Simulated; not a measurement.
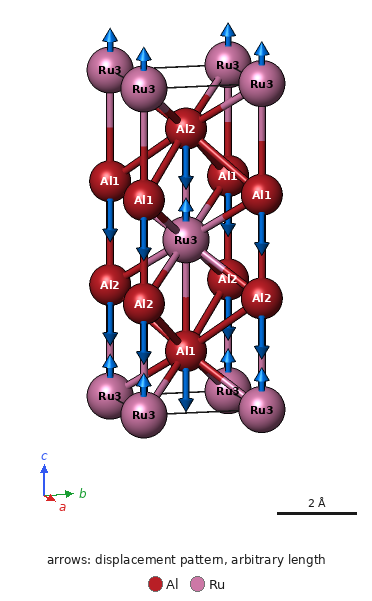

One vibrational mode of crystalline Al2Ru at the zone centre. The blue arrows give the relative displacements of the atoms. Style: ball-and-stick. Shown: the conventional cell (2 times the calculation's cell), slightly off an axis. Lengths and directions refer to the drawn axes.

These are results of DFT PBEsol, scalar-relativistic, plane waves, PAW, not measurements.

Input
```yaml
crystal:
  lattice:
    - [-1.5623910879, 1.5623910879, 4.2062690249]
    - [1.5623910879, -1.5623910879, 4.2062690249]
    - [1.5623910879, 1.5623910879, -4.2062690249]
  atoms:
    - { symbol: Al, position: [0.6589339485, 0.6589339485, 0.0] }
    - { symbol: Al, position: [0.3410660515, 0.3410660515, 0.0] }
    - { symbol: Ru, position: [0.0, 0.0, 0.0] }
basis:
  ecutwfc: 420
kpoints:
  mp_grid: { grid: [18, 18, 18] }
hamiltonian:
  xc: pbesol
scf:
  occupations: { method: fermi_dirac, width: 0.15 }
output:
  eigenvalues: true
phonons:
  method: dfpt
  eigenvectors: true
```

Launched with:
```bash
dft run input.yaml --threads 1 --pin off --max-ram 3072MiB --backend cpu --events-out ev --progress --plain --runs-dir out
```

The frequencies depend somewhat on the k-mesh and the smearing.

### Give the symmetry, activity and frequency of this mode.

This is the A₂u mode at 7.50 THz, the lowest optical level, infrared-active by symmetry. The Al sublattice moves against the Ru sublattice, along c; the kinetic energy is shared as Al 65 %, Ru 35 %. In this calculation the crystal has no gap, so free carriers would screen its infrared response.

Cost: a run of the PBEsol phonon calculation behind this took 4.3 min of wall time on one thread of Arm Neoverse V2, with a peak memory of 1.7 GiB. The host was shared with other jobs. The program was a development build.
